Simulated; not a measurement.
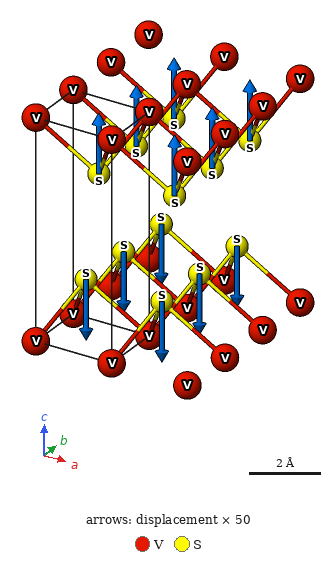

A relaxation of a crystal of VS$_{2}$ (a generated structure, set up in P-3m1) (coarse preliminary run). The starting structure is drawn; blue arrows show the displacements (the part carried along by the change of the cell is left out), 50 times their true length.

A ball-and-stick model of the cell of the calculation, repeated 2 × 3 × 1 with one cell outlined, seen slightly off an axis.

Case: Ta → V on all its sites, cell and atoms relaxed.

The calculation used an electronic-structure code, DFT PBE, scalar-relativistic, plane waves, PAW.

Input file:
```yaml
crystal:
  lattice:
    - [3.2760208773, 0.0, 0.0]
    - [-1.6380104386, 2.837117303, 0.0]
    - [0.0, 0.0, 6.5603832426]
  atoms:
    - { symbol: V, position: [0.0, 0.0, 0.0], spin: 0.67 }
    - { symbol: S, position: [0.6666666667, 0.3333333333, 0.7731719451] }
    - { symbol: S, position: [0.3333333333, 0.6666666667, 0.2268280549] }
basis:
  ecutwfc: 420
kpoints:
  mp_grid: { grid: [9, 9, 4] }
hamiltonian:
  xc: pbe
scf:
  occupations: { method: gaussian, width: 0.1 }
output:
  forces: true
  stress: true
  eigenvalues: true
  populations: true
magnetization:
  spin_polarized: true
relax:
  adjacent_minimum: "off"
  f_tol: 0.05
  max_steps: 60
  cell: { stress_tol: 0.5 }
```

Launched with:
```bash
dft run input.yaml --threads 1 --pin off --max-ram 1331MiB --backend cpu --events-out ev --progress --plain --runs-dir out
```

> Atoms of which element are displaced furthest, and by how much?

Sulfur: up to 0.036 Å, against 0.000 Å for vanadium.

> What did the optimiser do to the structure, and how much energy did it gain?

After 3 accepted moves (4 points after the start) the energy has fallen by 24.3 meV per atom. Largest force component: 0.7 eV/Å at the start, 0.013 eV/Å at the end. The pressure goes from −5.37 to 0.09 GPa. The SCF was repeated once at an unchanged geometry on a basis and grid sized afresh for the cell, which shifted the energy by 0.1 meV per atom at most. The largest moves relative to the cell, 0.036 Å, are those of S2 and S3. S2 goes along +c. V stays in place. The drawn cell changes as follows: a = b 3.276 → 3.191 Å (−2.6 %), c 6.560 → 6.618 Å (+0.9 %); the volume changes by −4.3 %. Among the contacts that change: V1–S2 2.407 → 2.354 Å. The space group stays P-3m1 (No. 164).

Timing: the PBE cell relaxation behind this (3 atoms in its input) took 62 s of wall time on one thread (processor not recorded). The program was a development build.
